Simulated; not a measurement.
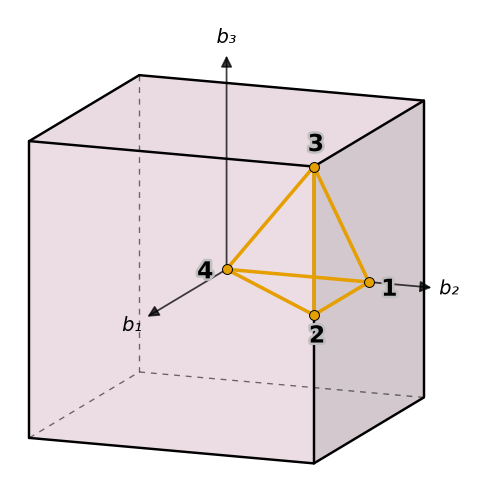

The first Brillouin zone of a simple cubic lattice (cP; extended symbol cP2) is drawn with its special points numbered. Crystal: GaIr, the end point of a relaxation at a target pressure of -3 GPa with DFT PBE, scalar-relativistic, plane waves, PAW. The drawing is computed from the coordinates (standard cell, symmetry found to 0.002 Å).

a = 3.071 Å, b = 3.071 Å, c = 3.071 Å, α = 90.00°, β = 90.00°, γ = 90.00°.

Labels and path follow the convention of Hinuma et al. (2017), as computed by seekpath; the arrows show the directions of the reciprocal primitive vectors b₁, b₂, b₃, in which coordinates are given.

Question: Give the label and coordinates of each numbered point.

Answer:
```
no.  label      coordinates
  1      X      (0, 1/2, 0)
  2      M    (1/2, 1/2, 0)
  3      R  (1/2, 1/2, 1/2)
  4      Γ        (0, 0, 0)
```

Run time: the run behind this (2 atoms in its input) took 19 s of wall time on one thread (processor not recorded). The program was a development build.
